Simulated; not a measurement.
ScPt: several calculations on one system

## 1. Vibrations

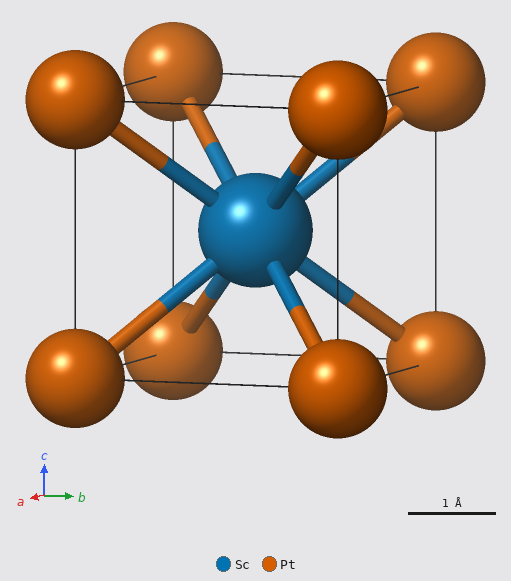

Lattice vibrations of crystalline ScPt at 0.98 times its rest volume, space group Pm-3m (No. 221), at the zone centre. A ball-and-stick model of the cell of the calculation, seen slightly off an axis.

Computed with DFT PBEsol, scalar-relativistic, plane waves, PAW.

The input:
```yaml
crystal:
  lattice:
    - [3.2383882825, 0.0, 0.0]
    - [0.0, 3.2383882825, 0.0]
    - [0.0, 0.0, 3.2383882825]
  atoms:
    - { symbol: Sc, position: [0.5, 0.5, 0.5] }
    - { symbol: Pt, position: [0.0, 0.0, 0.0] }
basis:
  ecutwfc: 420
kpoints:
  mp_grid: { grid: [14, 14, 14] }
hamiltonian:
  xc: pbesol
scf:
  occupations: { method: fermi_dirac, width: 0.15 }
output:
  eigenvalues: true
phonons:
  method: dfpt
  eigenvectors: true
```

Launched with:
```bash
dft run input.yaml --threads 1 --pin off --max-ram 3072MiB --backend cpu --events-out ev --progress --plain --runs-dir out
```

The frequencies depend somewhat on the k-mesh and the smearing.

> Give the spectrum at this point.

The calculation's cell holds 2 atoms, so there are 3 optical modes, in 1 level. The optical modes span T₁u. No level is unstable.

```csv
level,symmetry,frequency (cm⁻¹),activity
1,T₁u,179,infrared-active
```

In this calculation the crystal has no gap, so free carriers would screen its infrared response.

The displacement patterns (one member of each degenerate set):

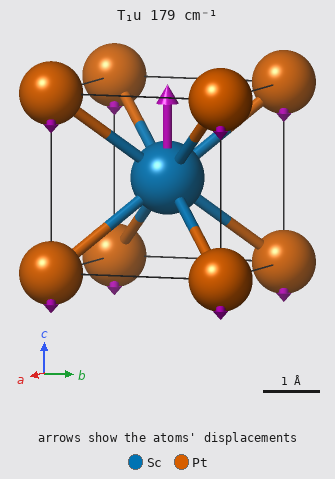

## 2. One mode

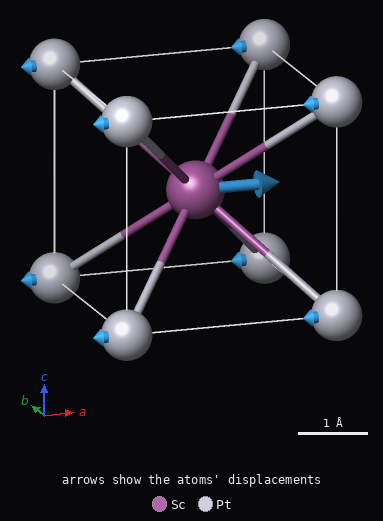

One vibrational mode of crystalline ScPt at the zone centre. The blue arrows are the displacements of the atoms (eigenvector over the root of the mass), of arbitrary overall length and sign. The picture is a ball-and-stick view of the cell of the calculation, seen from a free direction.

These are results of DFT PBEsol, scalar-relativistic, plane waves, PAW, not measurements. Settings: plane-wave cutoff 420 eV; k-point mesh 14 × 14 × 14; occupations fermi dirac; smearing width 0.15 eV; no spin polarisation.

The frequencies depend somewhat on the k-mesh and the smearing.

### What mode is this, and where does it lie in the spectrum?

This is the T₁u mode (triply degenerate; one member of the set is drawn) at 169 cm⁻¹, the only optical level, infrared-active by symmetry. The Sc sublattice moves against the Pt sublattice, along a; the kinetic energy is shared as Sc 81 %, Pt 19 %. In this calculation the crystal has no gap, so free carriers would screen its infrared response.

## 3. One mode

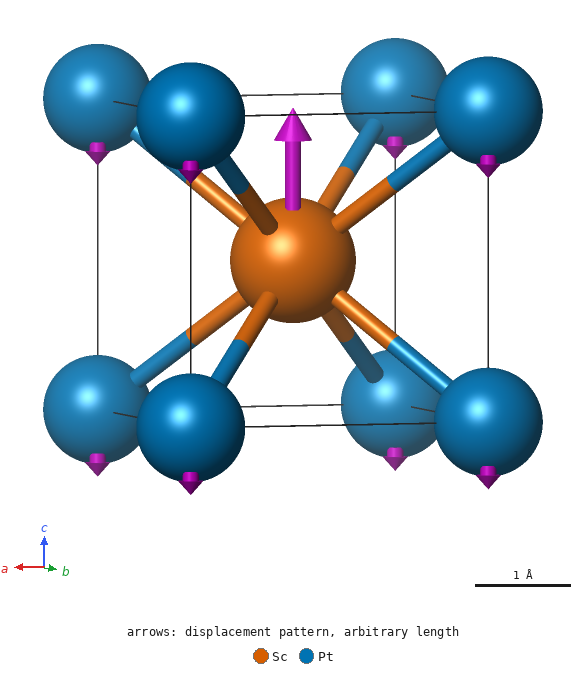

One vibrational mode of crystalline ScPt at 1.02 times its rest volume at the zone centre. Displacements are drawn as purple arrows; their common scale and sign are arbitrary. Style: ball-and-stick. Shown: the cell of the calculation, from a free direction.

Method: DFT PBEsol, scalar-relativistic, plane waves, PAW. Settings: plane-wave cutoff 420 eV; k-point mesh 14 × 14 × 14; occupations fermi dirac; smearing width 0.15 eV; no spin polarisation.

The frequencies depend somewhat on the k-mesh and the smearing.

### Give the symmetry, activity and frequency of this mode.

This is the T₁u mode (triply degenerate; one member of the set is drawn) at 159 cm⁻¹, the only optical level, infrared-active by symmetry. The Sc sublattice moves against the Pt sublattice, along c; the kinetic energy is shared as Sc 81 %, Pt 19 %. In this calculation the crystal has no gap, so free carriers would screen its infrared response.

Time and hardware: 3 timed runs behind this (PBEsol phonon) took 15 s of wall time each, on one thread of AMD EPYC 9R45 (Zen 5). The hosts were shared, and the program was a development build.
